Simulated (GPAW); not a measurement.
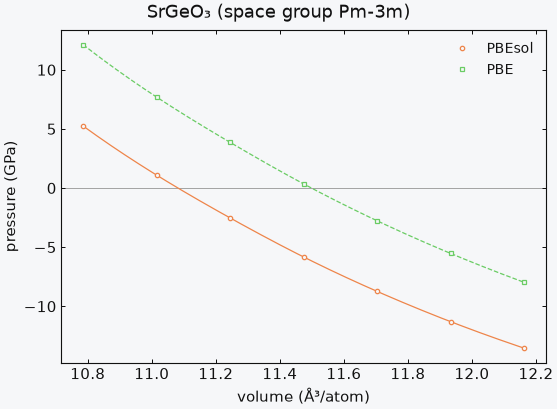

Plotted: pressure against volume, with one curve for each functional, for SrGeO₃ (space group Pm-3m).

Method: PAW DFT in plane waves, on a grid or in atomic orbitals, no spin polarisation; energies at scaled volumes of the given cell, shape and fractions fixed, counted from the fit's minimum, third-order Birch-Murnaghan fit (GPAW 26.7.0). All runs: no spin polarisation.

- k mesh: 7×7×7
- occupations: Fermi–Dirac
- smearing width: 0.05 eV
- wave cutoff: 800 eV

Settings that differ: PBEsol: potentials PAW-data-sets-made-by gpaw-setup-for-the-functional; PBE: potentials GPAW-PAW-data-sets-(gpaw-data-1.2.1).

Question: Order the curves by fitted equilibrium volume, smallest first.

Answer: PBEsol 11.091, PBE 11.511 Å³/atom.

Question: Order the curves by fitted bulk modulus, smallest first.

Answer: PBE 161.9, PBEsol 180.9 GPa.

The computed values:

PBEsol:
```tsv
volume (Å³/atom)	pressure (GPa)
10.79	5.25
11.02	1.10
11.24	-2.52
11.47	-5.82
11.70	-8.73
11.93	-11.29
12.16	-13.53
```

PBE:
```tsv
volume (Å³/atom)	pressure (GPa)
10.79	12.13
11.02	7.70
11.24	3.87
11.47	0.36
11.70	-2.76
11.93	-5.52
12.16	-7.96
```

Wall time of the runs with 5 atoms in the input: PBEsol equation of state, 2.8 min; PBE equation of state, 2.9 min. They ran on one thread of Intel Xeon 6975P-C (Granite Rapids). The times give a sense of scale, and aren't a controlled comparison. The hosts were shared, so the times are rough.
